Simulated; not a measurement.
A periodic structure is given below.

```cif
data_structure
_symmetry_space_group_name_H-M 'P -3 m 1'
_symmetry_Int_Tables_number 164
_cell_length_a 4.7404
_cell_length_b 4.7404
_cell_length_c 7.6783
_cell_angle_alpha 90.000
_cell_angle_beta 90.000
_cell_angle_gamma 120.000
_cell_volume 149.42
loop_
_atom_site_label
_atom_site_type_symbol
_atom_site_symmetry_multiplicity
_atom_site_Wyckoff_symbol
_atom_site_fract_x
_atom_site_fract_y
_atom_site_fract_z
_atom_site_occupancy
Ca1 Ca 1 a 0.00000 0.00000 0.00000 1
Mg1 Mg 2 d 0.33333 0.66667 0.63010 1
Bi1 Bi 2 d 0.33333 0.66667 0.24130 1
```

What crystal do these data define?

The solid is CaMg2Bi2. It is primitive hexagonal, space group P-3m1 (No. 164). Prototype: CaAl₂Si₂ type. Cell content 1 Ca, 2 Mg, 2 Bi; Z = 1. The coordination shell of Ca holds six Bi in an octahedral arrangement at 3.31 Å. The Mg atoms are each bonded to four Bi in a tetrahedral arrangement at 2.91 to 2.99 Å. Bi is coordinated by four Mg and three Ca (2.91 to 2.99 Å to Mg, 3.31 Å to Ca). With all bonds counted the structure is a three-dimensional framework. Leaving out the bonds to Ca, what remains is MgBi layers parallel to (001).

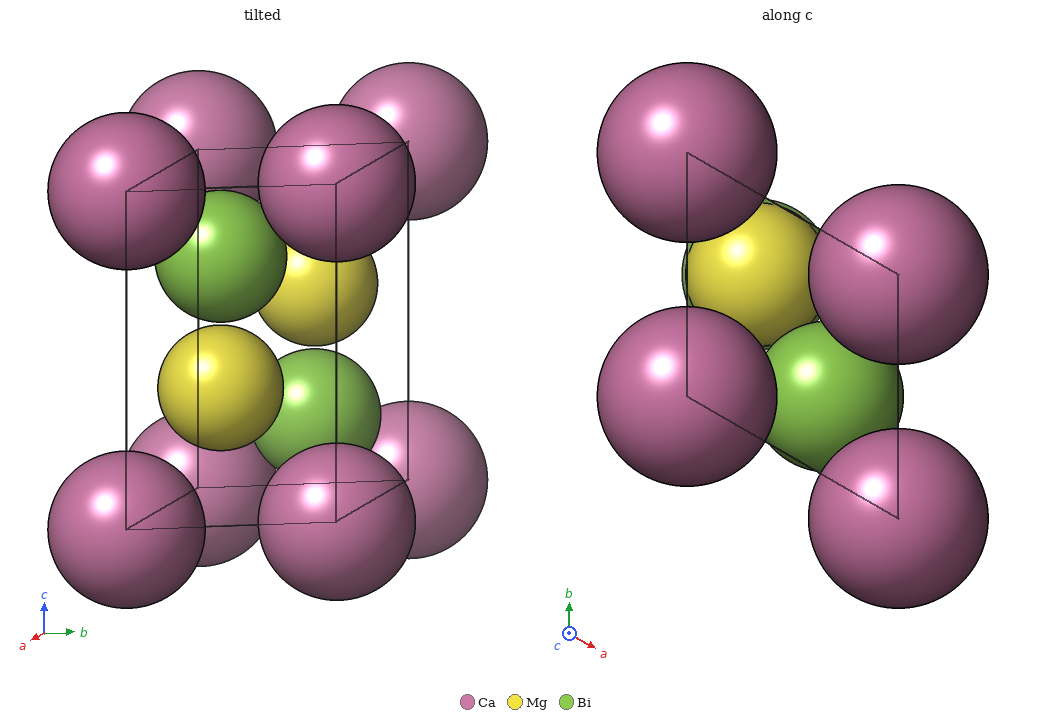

Space-filling representation of a periodic structure, projected slightly off an axis and along the c axis. The edges of the conventional unit cell are marked. Colours: calcium pink, magnesium yellow, bismuth green.

The picture shows a measured structure from the Crystallography Open Database, scaled to 101.1 % of the listed volume; the geometry isn't optimised. It was the input of a calculation with the program.

Timing: the run behind this (5 atoms in its input) took 74 s of wall time on one thread (processor not recorded). The program was a development build.
